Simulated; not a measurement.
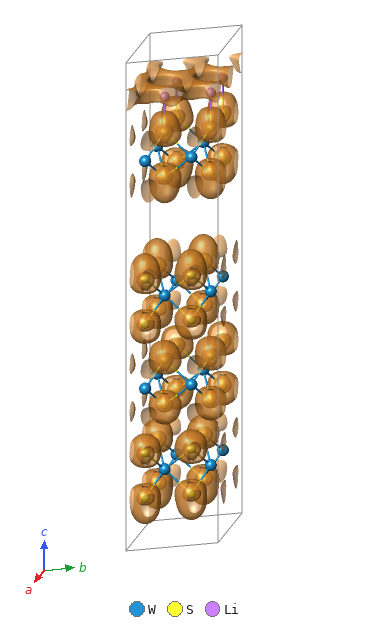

Figure 1: LiW₄S₈ (cell charge +1, with a compensating background) (cell with a defect). Isosurface of the electron localisation function at 0.7 (orange), seen slightly off an axis. Only the valence region is drawn (cores and ρ < 0.01 e/Å³ removed). Sticks mark near contacts.

PAW files of the earlier set (soft_1).

The calculation used DFT LDA, scalar-relativistic, plane waves, PAW.

Core electrons are frozen (PAW), and the valence fields are smoothed inside the atomic spheres.

```xyz
13
Lattice="3.1263 0.0000 0.0000 -1.5632 2.7075 0.0000 0.0000 0.0000 35.2841" Properties=species:S:1:pos:R:3 pbc="T T T"
W     1.5632    0.9025   13.6126
W     1.5632    0.9025   29.3084
W     0.0000    1.8050    7.6224
W     0.0000    1.8050   19.6088
S     1.5632    0.9025    6.0569
S     1.5632    0.9025   18.0563
S     0.0000    1.8050   12.0527
S     0.0000    1.8050   27.7407
S     1.5632    0.9025    9.1749
S     1.5632    0.9025   21.1744
S     0.0000    1.8050   15.1725
S     0.0000    1.8050   30.8715
Li    0.0000    1.8050   33.2997
```

> Describe the localisation domains.

At this value the surface marks out eight regions wrapped around S (the valence shell of each) and sheets that run through the cell in two directions, counted in one cell of 13 atoms. Counts are for one cell; the picture repeats the cell along the surface.

Values along some short contacts:
W–S (2.38 Å): the ELF peaks at about 0.85 in the valence shell of S, 0.8 Å from its nucleus, and is about 0.45 at the midpoint. Li–S (2.43 Å): the ELF peaks at about 0.95 in the valence shell of S, 0.8 Å from its nucleus, and is about 0.90 at the midpoint.

The LDA relaxation behind this (13 atoms in its input) took 7.8 min on 4 threads of Arm Neoverse N1, with a peak memory of 0.8 GiB. Command: `dft run input.yaml --threads 4 --pin off --max-ram 8192MiB --backend cpu --events-out ev --progress --plain --runs-dir out`. The host was shared, so the time is rough. The program was a development build.
